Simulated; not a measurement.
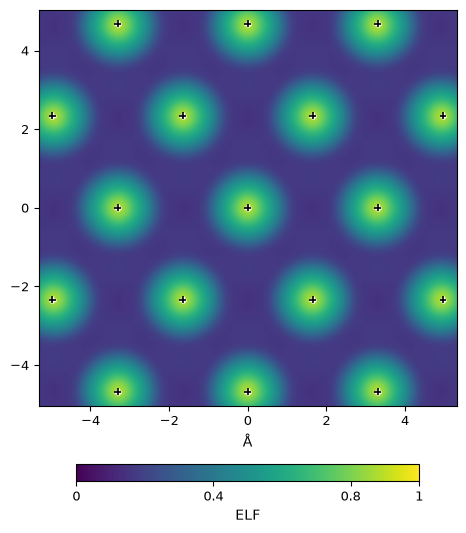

The electron localisation function on a plane through atoms (crosses mark nuclei in the plane).

Computed with DFT PBEsol, scalar-relativistic, plane waves, PAW.

Candidates:
A. Ag, a = 3.31 Å, b = 4.68 Å, c = 4.68 Å, α = 90.00°, β = 90.00°, γ = 90.00°. Space group Cmcm; a cell that goes back to a database of computed crystals (as listed there, or changed since), not necessarily the ambient phase; computed pressure about −7 GPa in this cell.
B. Al₃Ni₅, a = 3.72 Å, b = 6.59 Å, c = 7.38 Å, α = 90.00°, β = 90.00°, γ = 90.00°. Space group Amm2; a cell that goes back to a database of computed crystals (as listed there, or changed since), not necessarily the ambient phase; not relaxed (largest force 0.3 eV/Å); computed without spin polarisation.

Which candidate gave the map?

Answer. Candidate A: Ag on the (001) plane of the conventional cell, which holds Ag. Ag–Ag (2.87 Å): the ELF is about 0.15 at the midpoint: no localised pair shows between them.

Timing: of two timed runs behind this (PBEsol single point; inputs of 2 to 8 atoms), the shorter took 7.2 s of wall time and the longer 30 s, on 2 threads of Intel Xeon 6975P-C (Granite Rapids) or Intel Xeon Platinum 8488C (Sapphire Rapids). The hosts were shared, and the program was a development build.
